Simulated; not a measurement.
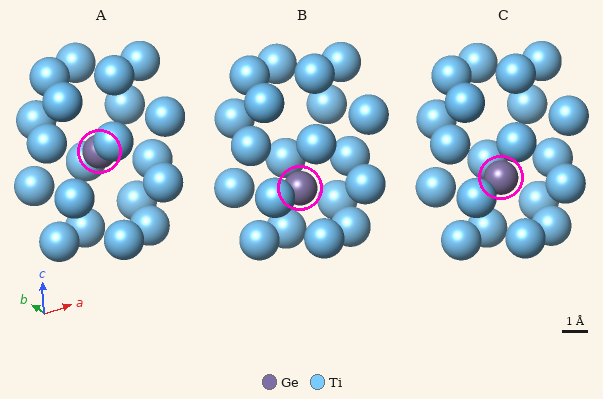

3 geometries from a converged minimum-energy path of a defect cell of composition Ti16Ge (17 atoms in the cell), shuffled. A spheres-only model of the atoms within 4.5 Å of the middle of the path, seen from a free direction. The moving atom is ringed, with any periodic copies.

Theory: DFT PBEsol, scalar-relativistic, plane waves, PAW. Settings: plane-wave cutoff 420 eV; k-point mesh 4 × 4 × 4; Gaussian smearing 0.1 eV; 5 movable images; climbing image.

> One of them is the converged climbing image. Which?

A. In order along the path, whose images run from 0 to 6: A (image 3, +1.58 eV), C (image 5, +0.45 eV), B (image 6, 0.00 eV). The Ge atom travels furthest, 3.05 Å from end to end, roughly along −c, on a straight line. At the highest image its nearest neighbour (Ti) is 2.59 Å away, against 2.76 Å at the start, and the surrounding atoms stand up to 0.29 Å off the mean of their end positions.

Limits of the set-up: the periodic images lie only 6.8 Å apart, so the values are limited by the cell's size.

Cost: 29 min on 4 threads of Arm Neoverse V1, on a shared host, peak memory 4.8 GiB.
